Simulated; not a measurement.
Sr: several calculations on one system

### Relaxation

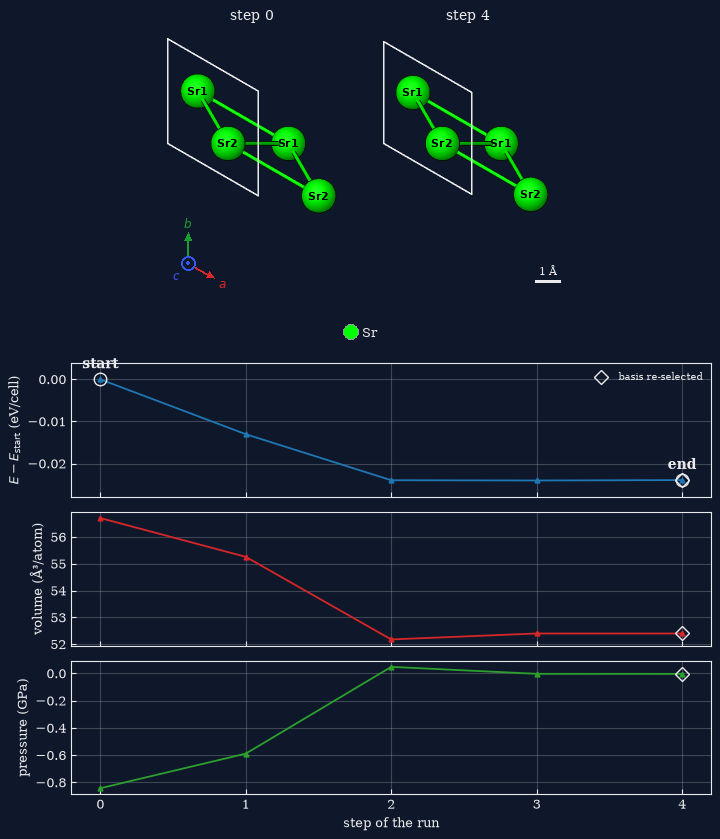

First and last geometry of a relaxation of crystalline Sr (set up in P6_3/mmc), with the history of the run. A ball-and-stick model of the cell of the calculation, repeated 2 × 1 × 1 with one cell outlined, seen along the c axis.

These are results of DFT PBEsol, scalar-relativistic, plane waves, PAW, not measurements.

The input:
```yaml
crystal:
  lattice:
    - [4.3100002207, 0.0, 0.0]
    - [-2.1550001104, 3.7325696814, 0.0]
    - [0.0, 0.0, 7.05]
  atoms:
    - { symbol: Sr, position: [0.3333333333, 0.6666666667, 0.25] }
    - { symbol: Sr, position: [0.6666666667, 0.3333333333, 0.75] }
basis:
  ecutwfc: 420
kpoints:
  mp_grid: { grid: [12, 12, 6] }
hamiltonian:
  xc: pbesol
scf:
  occupations: { method: gaussian, width: 0.1 }
output:
  forces: true
  stress: true
  eigenvalues: true
relax:
  adjacent_minimum: "off"
  f_tol: 0.005
  max_steps: 80
  cell: { stress_tol: 0.05 }
```

Did the run converge, and what did it change?

It converged. No atom moves by more than 0.005 Å relative to the cell. The drawn cell changes as follows: a = b 4.310 → 4.195 Å (−2.7 %), c 7.050 → 6.879 Å (−2.4 %); the volume changes by −7.6 %. Some distances before and after: Sr1–Sr1 4.310 → 4.195 Å, Sr1–Sr2 4.315 → 4.206 Å. The space group stays P6_3/mmc (No. 194). Over 3 accepted moves (4 points after the start) the energy falls by 23.9 meV per cell of the calculation. All forces vanish by symmetry, so only the cell relaxes. Pressure: −0.84 GPa at the start and 0.00 GPa at the end. The SCF was repeated once at an unchanged geometry on a basis and grid sized afresh for the cell, which shifted the energy by 0.1 meV per cell of the calculation at most.

### Relaxation

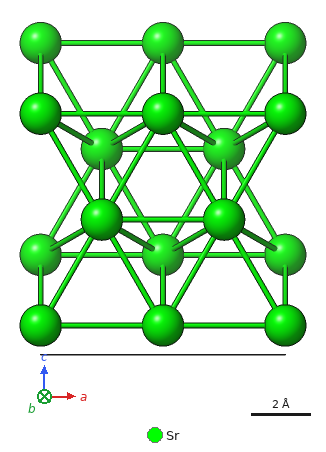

A slab of composition Sr (cut from the P6_3/mmc phase), before the relaxation. Style: ball-and-stick. Shown: the 2 × 1 repeat of the cell, outlined in the plane, without the vacuum, along the b axis.

Case: (1 0 0) slab, atoms relaxed. The slab is the (1 0 0) face of Sr.

The calculation used DFT PBEsol, scalar-relativistic, plane waves, PAW.

Input
```yaml
crystal:
  lattice:
    - [4.1945373091, 0.0, 0.0]
    - [0.0, 6.8785252691, 0.0]
    - [0.0, 0.0, 24.6868689782]
  atoms:
    - { symbol: Sr, position: [0.0, 0.25, 0.3038052337] }
    - { symbol: Sr, position: [0.0, 0.75, 0.4019026169] }
    - { symbol: Sr, position: [0.5, 0.25, 0.4509513084] }
    - { symbol: Sr, position: [0.5, 0.75, 0.5490486916] }
    - { symbol: Sr, position: [0.0, 0.25, 0.5980973831] }
    - { symbol: Sr, position: [0.0, 0.75, 0.6961947663] }
basis:
  ecutwfc: 420
kpoints:
  mp_grid: { grid: [8, 5, 1] }
hamiltonian:
  xc: pbesol
scf:
  occupations: { method: gaussian, width: 0.1 }
output:
  forces: true
  eigenvalues: true
relax:
  adjacent_minimum: "off"
  f_tol: 0.02
  max_steps: 60
efield:
  axis: 3
  dipole_correction: true
```

> Predict the outcome.

After 3 geometry steps the energy has fallen by 18.3 meV per cell of the calculation. The largest force component goes from 0.14 to 0.0028 eV/Å. The largest moves relative to the layer's centre, 0.14 Å, are those of Sr1 and Sr6. Sr6 goes along the normal (−c). The cell doesn't change. Among the contacts that change: Sr1–Sr3 4.195 → 4.096 Å, Sr1–Sr2 4.206 → 4.121 Å, Sr3–Sr4 4.206 → 4.180 Å, Sr2–Sr3 4.206 → 4.217 Å. Bond angles that change, for instance: Sr5–Sr6–Sr5 109.7° → 113.1°.

The end point in the same view:

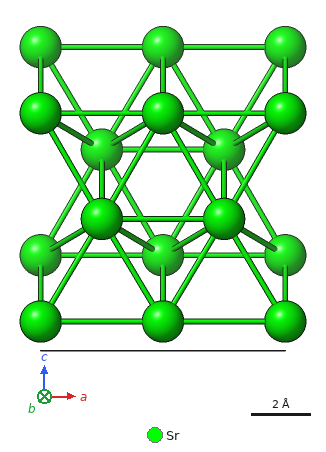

### A change

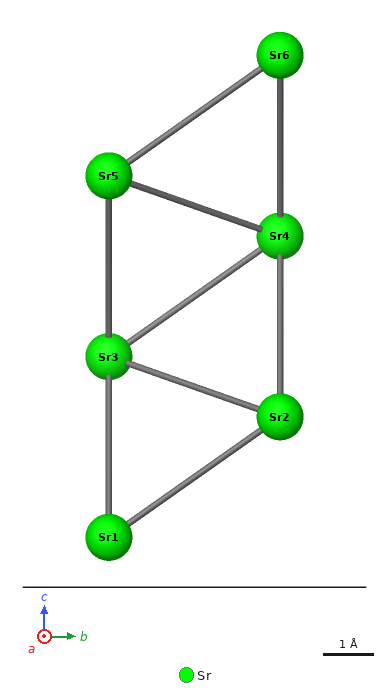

The starting point is a (1 0 0) slab of Sr as cut from the relaxed bulk. A ball-and-stick model of the 2 × 1 repeat of the cell, outlined in the plane, without the vacuum, seen along the a axis.

Theory: DFT PBEsol, scalar-relativistic, plane waves, PAW. Set-up: plane-wave cutoff 420 eV; occupations gaussian; smearing width 0.1 eV; no spin polarisation. The k-mesh is chosen for each cell (8×5×10, 8×5×1).

Change: The atoms of the slab are relaxed at the bulk's in-plane cell.

Question: What is the effect?

Answer: The surface energy (mean of the two faces) falls from 0.52 to 0.51 J/m². The top spacing, between the Sr and Sr planes, goes from 2.42 to 2.27 Å (−6.3 %), the bottom one (Sr to Sr) from 2.42 to 2.27 Å (−6.3 %). The cell doesn't change. The largest moves relative to the layer's centre, 0.14 Å, are those of Sr1 and Sr6. Sr6 goes along the normal (−c). Near-neighbour distances before and after: Sr–Sr 4.200 → 4.096 to 4.217 Å.

Drawn alike, the variant:

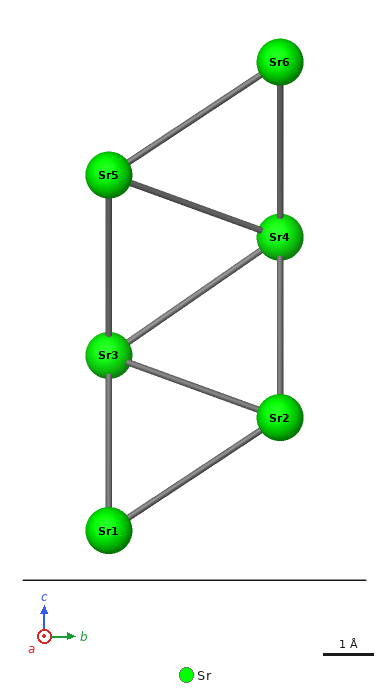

Wall time of the runs, where recorded: PBEsol single point (2 runs, 2 to 6 atoms), 5.6 to 34 s each; PBEsol cell relaxation (2 atoms), 36 s; PBEsol relaxation (6 atoms), 2.2 min. They ran on one thread of Arm Neoverse V1 or Intel Xeon Platinum 8581C (Emerald Rapids), where recorded. Each time covers all that its run computed. Some hosts were shared, so the times are rough. The program was a development build.
